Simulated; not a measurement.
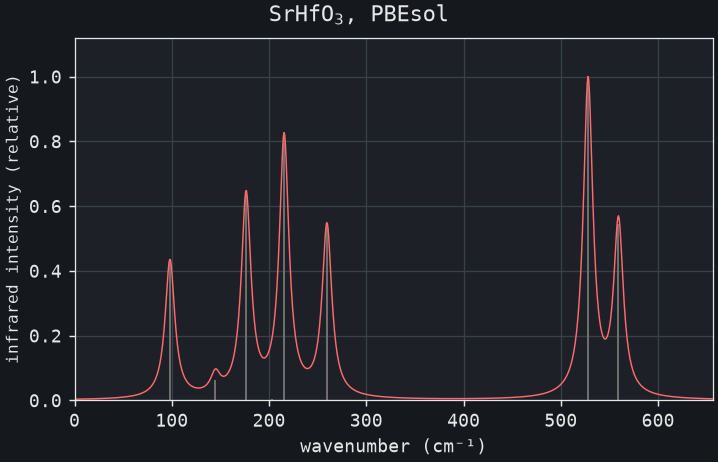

The figure shows the infrared spectrum of the zone-centre phonons for SrHfO₃, space group I4/mcm (No. 140). Lines are broadened by Lorentzians of 12 cm⁻¹ full width; the spectrum is scaled to its strongest line. These are zero-field (TO) frequencies; inactive modes don't show. Modes with imaginary frequency are left out of the spectrum.

The given structure:
```yaml
crystal:
  lattice:
    - [-2.85720, 2.85720, 4.13560]
    - [2.85720, -2.85720, 4.13560]
    - [2.85720, 2.85720, -4.13560]
  atoms:
    - { symbol: Sr, position: [0.25000, 0.75000, 0.50000] }
    - { symbol: Sr, position: [0.75000, 0.25000, 0.50000] }
    - { symbol: Hf, position: [0.50000, 0.50000, 0.00000] }
    - { symbol: Hf, position: [0.00000, 0.00000, 0.00000] }
    - { symbol: O, position: [0.69258, 0.19258, 0.88516] }
    - { symbol: O, position: [0.19258, 0.30742, 0.50000] }
    - { symbol: O, position: [0.80742, 0.69258, 0.50000] }
    - { symbol: O, position: [0.30742, 0.80742, 0.11484] }
    - { symbol: O, position: [0.75000, 0.75000, 0.00000] }
    - { symbol: O, position: [0.25000, 0.25000, 0.00000] }
```

Calculation: perturbation theory at the zone centre of a relaxed insulator, optical modes (intensities summed over a level), dielectric tensors and Born charges, a negative frequency is imaginary, spin-unpolarised plane waves. Level: PBEsol.

periodic directions 3; potentials PAW; wave cutoff 420 eV; k mesh 6×6×6.

### Which are the strongest infrared lines?

The strongest infrared line is at 528.0 cm⁻¹, followed by 215.5 (82 % of it), 176.4 (63 % of it) and 559.2 (54 % of it).

The PBEsol phonon run behind this took 9.6 min (wall time) on 4 threads of Arm Neoverse V2, with a peak memory of 3.9 GiB. The command was `dft run input.yaml --threads 4 --pin off --max-ram 7372MiB --backend cpu --events-out ev --progress --plain --runs-dir out`. The host was shared, and the program was a development build.
